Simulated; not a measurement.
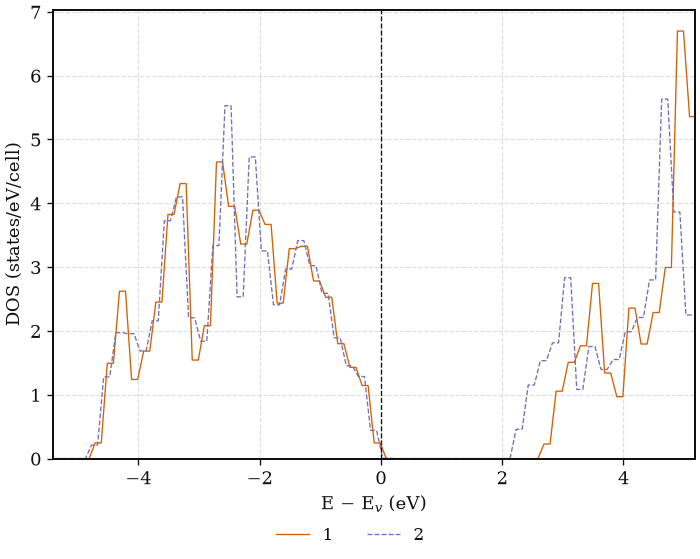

Total densities of states of CdI2-type HfS$_{2}$, space group P-3m1, 3 atoms in the cell (a = 3.640 Å, c = 6.056 Å (hexagonal axes)), by two methods on the same cell. Each is counted from its own valence-band top.

Which curve is which? The methods: PBEsol+U (8 eV), PBEsol+U (6 eV).

1 is PBEsol+U (8 eV); 2 is PBEsol+U (6 eV). PBEsol+U (8 eV) gives a gap of 2.71 eV and PBEsol+U (6 eV) gives a gap of 2.18 eV.

Settings. PBEsol+U (8 eV): Hf d U = 8 eV, all-electron LAPW, no spin polarisation, no spin-orbit coupling, 8×8×5 k mesh in the self-consistent step, Fermi-Dirac smearing of 0.05 eV. PBEsol+U (6 eV): Hf d U = 6 eV, all-electron LAPW, no spin polarisation, no spin-orbit coupling, 8×8×5 k mesh in the self-consistent step, Fermi-Dirac smearing of 0.05 eV.

Gaps are the smallest over all k points computed. The cell is at 7 GPa in PBEsol+U (8 eV) and 5 GPa in PBEsol+U (6 eV). U is the effective U less J, on atomic orbitals that reach past the spheres. An odd mesh through Γ misses points on the zone boundary, where band edges often lie. Spin-orbit coupling is left out, which matters for Hf. The cell is a database's computed one.

Of two timed runs behind this (inputs of 3 atoms), the shorter needed 27 s of wall time and the longer 28 s, on 2 threads of Intel Xeon at 2.5 GHz (Skylake/Cascade Lake). Launch command: `dft run input.yaml --threads 2 --pin off --max-ram 8192MiB --backend cpu --events-out ev --progress --plain --runs-dir out`. The hosts were shared, and the program was a development build.
